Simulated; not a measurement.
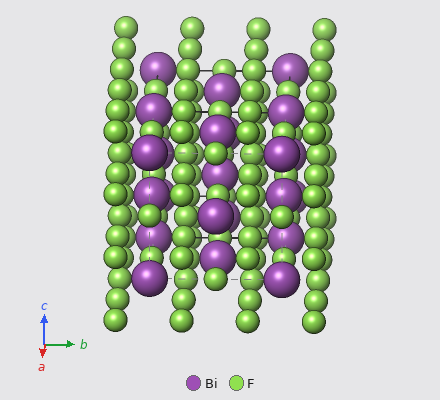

BiF3 (Fm-3m, No. 225): the end point of a relaxation with the program, DFT, PAW plane waves, r2scan.

```cif
data_structure
_symmetry_space_group_name_H-M 'Fm-3m'
_symmetry_Int_Tables_number 225
_cell_length_a 5.7089
_cell_length_b 5.7089
_cell_length_c 5.7089
_cell_angle_alpha 90.000
_cell_angle_beta 90.000
_cell_angle_gamma 90.000
_cell_volume 186.06
loop_
_atom_site_label
_atom_site_type_symbol
_atom_site_symmetry_multiplicity
_atom_site_Wyckoff_symbol
_atom_site_fract_x
_atom_site_fract_y
_atom_site_fract_z
_atom_site_occupancy
Bi1 Bi 4 a 0.00000 0.00000 0.00000 1
F1 F 4 b 0.50000 0.00000 0.00000 1
F2 F 8 c 0.25000 0.75000 0.75000 1
```

**What will a map of the projected electrostatic potential along [110] show? Computed as the sum of neutral-atom potentials (tabulated electron scattering factors, B = 0.5 Å²) projected along the beam and smoothed by 0.25 Å; brighter is more positive. The display is stretched by a gamma of 0.7; percentages refer to the linear signal.**

The columns repeat on a centred rectangular net of 4.04 × 5.71 Å (plane group c2mm). The brightest columns hold 1 Bi per repeat; in falling brightness follow 1 F (about 15 %). Brightness is counted from the darkest point of the image. The shortest distance between visible columns is 1.43 Å in projection. Along the beam the structure repeats every 4.04 Å.

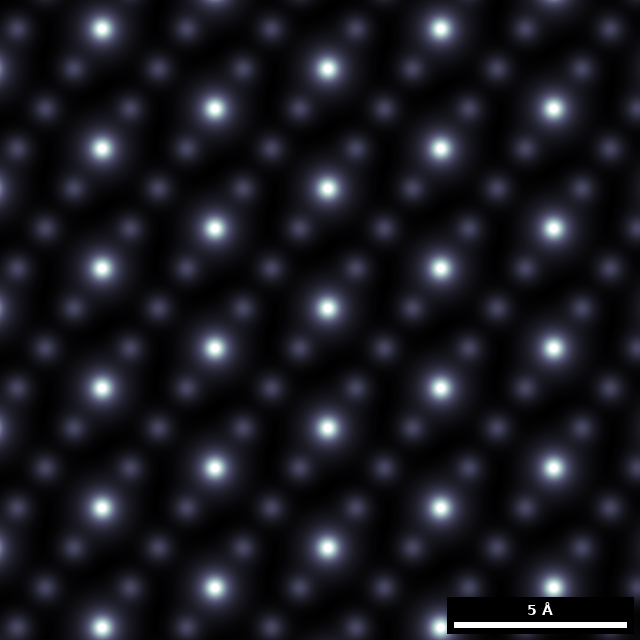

The simulated image.

Time and hardware: the run behind this (4 atoms in its input) took 41 s of wall time on 2 threads of Arm Neoverse N1, with a peak memory of 0.53 GiB. Launch command: `dft run input.yaml --threads 2 --pin off --max-ram 2560MiB --backend cpu --events-out ev --progress --plain --runs-dir out`. The host was shared with other jobs. The program was a development build.
